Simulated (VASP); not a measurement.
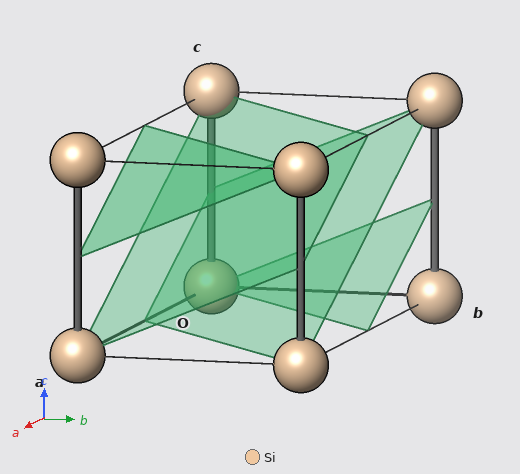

For Si, a cell listed in the Materials Project, as set up for an electronic-structure calculation: every member of one family of equally spaced planes, hx + ky + lz = a whole number, that cuts the unit cell is shaded (one member passes through the origin O). The drawing is computed from the coordinates (standard cell, symmetry found to 0.002 Å).

a = 2.621 Å, b = 2.621 Å, c = 2.466 Å, α = 90.00°, β = 90.00°, γ = 120.00°.

> Index the planes.

(2 −1 2), in four indices (2 −1 −1 2); the opposite sign names the same planes. The member next to the origin meets the axes a at 1/2, b at −1, c at 1/2.

> What is the spacing?

d = 0.898 Å.

> Which atoms of the cell lie in these planes (within 0.03 Å)?

The Si atom.

The PBE single point behind this needed 4.1 s of wall time on one MPI rank of Intel Xeon 6975P-C (Granite Rapids). Launch command: `mpirun -np 1 vasp_std > vasp.out`. The host was shared with other jobs.
